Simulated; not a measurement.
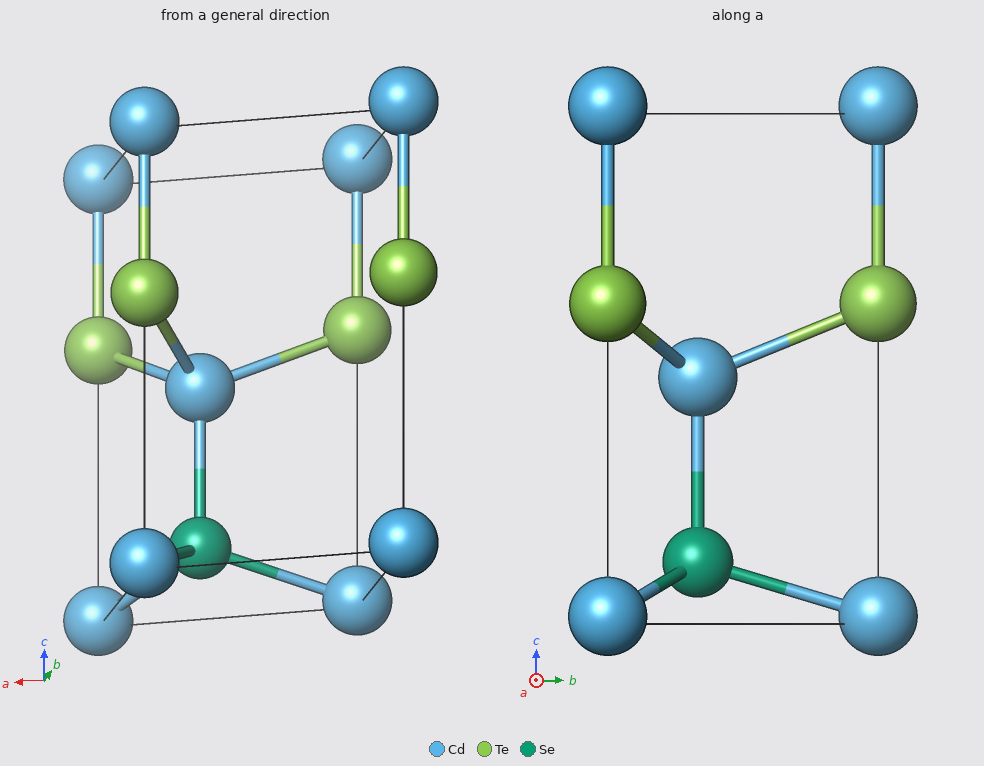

Structure drawing (ball-and-stick), viewed from a general direction and along the a axis. The parallelepiped is the conventional unit cell.

Lattice parameters: a = 4.676 Å, b = 4.676 Å, c = 7.643 Å, α = 90.00°, β = 90.00°, γ = 120.00°.

### Work out the formula from the picture.

Cd₂TeSe. The cell holds 2 Cd, 1 Te, 1 Se, counting shared atoms by their share.

### Give the space group.

P3m1 (No. 156), with Cd on 1c, Cd on 1a, Te on 1a and Se on 1c.

### What lies around Se?

Each Se has four Cd in a tetrahedral arrangement at about 2.8 Å.

### In how many dimensions do the bonds extend?

The bonds build a three-dimensional framework.

Starting structure: a structure listed in the Materials Project. The cell was then strained or its atoms displaced on purpose. It was run through an electronic-structure code as a DFT input.

At this level of theory the cell isn't at rest (stretched, at -5 GPa), so its distances can differ from those at equilibrium, the more so the softer the solid.

Time and hardware: the PBEsol single point behind this (4 atoms in its input) needed 8.6 s of wall time on one thread (processor not recorded). The program was a development build.
